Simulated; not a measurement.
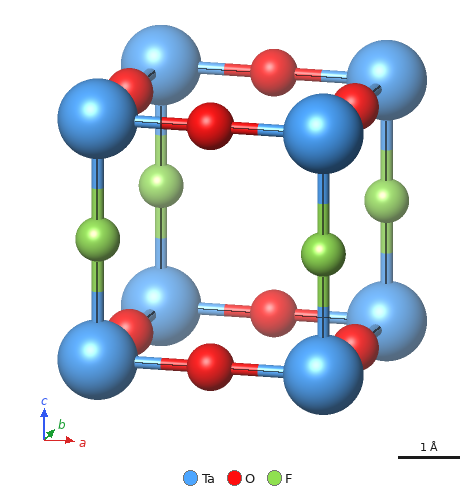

Shown here is a ball-and-stick view of the crystal, taken slightly off an axis. The conventional unit cell is drawn as a box.

Unit-cell dimensions: a = 3.848 Å, b = 3.848 Å, c = 4.072 Å, α = 90.00°, β = 90.00°, γ = 90.00°.

**What is the chemical formula?**

TaO₂F. The cell holds 1 Ta, 2 O, 1 F, counting shared atoms by their share.

**Name the space group.**

P4/mmm (No. 123), with Ta on 1a, O on 2f and F on 1b.

**How many neighbours does F have, and of what kind?**

Each F has two Ta in a linear arrangement at about 2.0 Å.

**In how many dimensions do the bonds extend?**

The bonds build a three-dimensional framework.

The cell started as a structure listed in the Materials Project. The geometry was optimised with the program, DFT, HSE06, plane waves, PAW.

Cost: the HSE06 relaxation behind this (4 atoms in its input) took 33 s on 2 threads of Intel Xeon 6975P-C (Granite Rapids). The host was shared, so the time is rough. The program was a development build.
